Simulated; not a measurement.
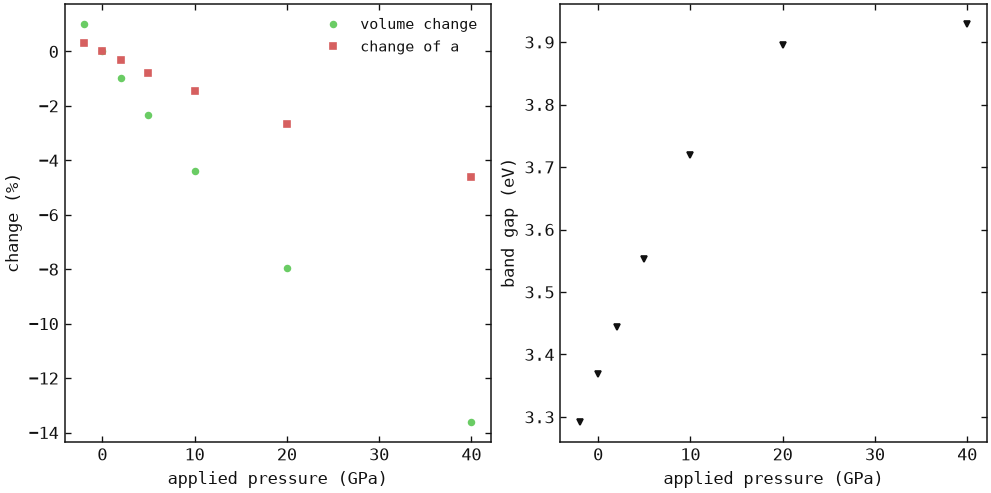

The picture above shows the volume change, band gap and change of a against applied pressure for AlGaN₂, space group P-4m2 (No. 115).

Cell as given: a = 3.139 Å, b = 3.139 Å, c = 4.422 Å, α = 90.00°, β = 90.00°, γ = 90.00°; 4 atoms.

How it was computed, with an electronic-structure code: volume, enthalpy and cell of a crystal along a series of hydrostatic pressures at zero temperature, keeping its symmetry; changes are against the given cell; the k mesh follows the cell and the gap; plane waves with PAW datasets, Γ-centred k mesh. Level: r2SCAN, no spin polarisation.

| setting | value |
| --- | --- |
| wave cutoff | 500 eV |
| occupations | Gaussian |
| k mesh at zero pressure | 8×8×6 |
| smearing width at zero pressure | 0.02 eV |

The change of b equals the change of a.

**What does the volume change do across the range?**

It falls from 1.01 % at applied pressure −2 GPa to −13.61 % at 40 GPa.

**How does the band gap respond?**

It stays open and runs from 3.292 eV at applied pressure −2 GPa to 3.929 eV at 40 GPa.

**What does the change of a do across the range?**

It falls from 0.32 % at applied pressure −2 GPa to −4.63 % at 40 GPa.

Timing: 7 timed runs behind this (inputs of 4 atoms) took 9.9 to 44 s of wall time each (median 28 s), on one thread of Arm Neoverse V2 or Intel Xeon 6975P-C (Granite Rapids). Among them: r2SCAN cell relaxation, 44 s. The hosts were shared, so the times are rough. The program was a development build.
